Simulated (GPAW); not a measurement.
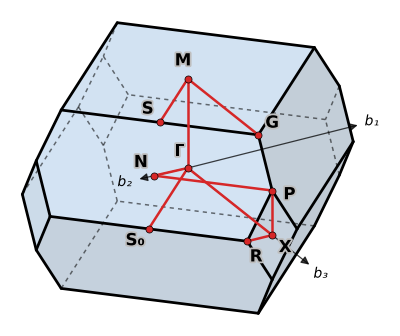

Crystal: Ge₂Mo, a cell listed in the Materials Project, as set up for an electronic-structure calculation. The first Brillouin zone and its special points. Symmetry computed with spglib at a tolerance of 0.002 Å; standard conventional cell.

Space group I4/mmm, No. 139; a = 3.320 Å, b = 3.320 Å, c = 8.186 Å, α = 90.00°, β = 90.00°, γ = 90.00°.

Labels and path follow the convention of Hinuma et al. (2017), as computed by seekpath; the arrows show the directions of the reciprocal primitive vectors b₁, b₂, b₃, in which coordinates are given; lengths include the factor 2π.

List the special points with their coordinates and distances from Γ.

Answer.
```
point      k₁     k₂      k₃  length of k (1/Å)
    Γ       0      0       0              0.000
    M     1/2    1/2    −1/2              0.768
    X       0      0     1/2              1.338
    P     1/4    1/4     1/4              1.392
    N       0    1/2       0              1.021
   S₀  −0.291  0.291   0.291              1.102
    S   0.291  0.709  −0.291              1.102
    R  −0.082  0.082     1/2              1.356
    G     1/2    1/2  −0.082              1.356
```

What is the zone's volume?

Answer. (2π)³ over the primitive cell's volume of 45.12 Å³: 5.5 Å⁻³.

The PBE single point behind this (3 atoms in its input) needed 2.2 min of wall time on one thread of Arm Neoverse V1. The host was shared, so the time is rough.
